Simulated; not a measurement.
The structure in question:

```
CELL_PARAMETERS angstrom
3.97973 0.00000 0.00000
0.00000 3.97973 0.00000
0.00000 0.00000 3.97973
ATOMIC_POSITIONS crystal
Ti 0.00000 0.00000 0.00000
Al 0.50000 0.50000 0.00000
Al 0.50000 0.00000 0.50000
Al 0.00000 0.50000 0.50000
```

Characterise the structure given above.

Answer. The structure is one of TiAl3. Space group Pm-3m (No. 221), lattice primitive cubic. Its structure type: Cu₃Au (L1₂) type. The cell comprises 1 formula unit: 1 Ti, 3 Al. The coordination shell of Ti holds twelve Al in a cuboctahedral arrangement at 2.81 Å. The coordination shell of Al holds eight Al and four Ti in a cuboctahedral arrangement (2.81 Å to Al, 2.81 Å to Ti). The bonds build a three-dimensional framework.

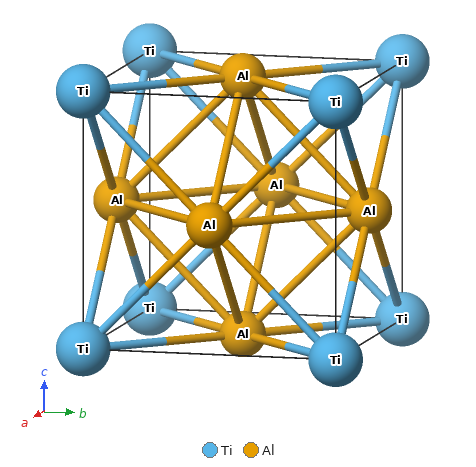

The figure gives a ball-and-stick picture of the atoms, viewed slightly off an axis. Lines trace the edges of the conventional unit cell. Colours: titanium blue, aluminium orange.

The initial geometry was a structure based on an entry of the Materials Project. Earlier steps of the study may have refined or changed the cell and positions. The program was used for an electronic-structure calculation on it.

Time and hardware: a run of the PBE single point behind this (12 atoms in its input) took 8.3 s on 4 threads of AMD EPYC (Zen 3), with a peak memory of 0.7 GiB. Launch command: `dft run input.yaml --threads 4 --pin off --max-ram 11264MiB --backend cpu --events-out ev --progress --plain --runs-dir out`. The host was shared, so the time is rough. The program was a development build.
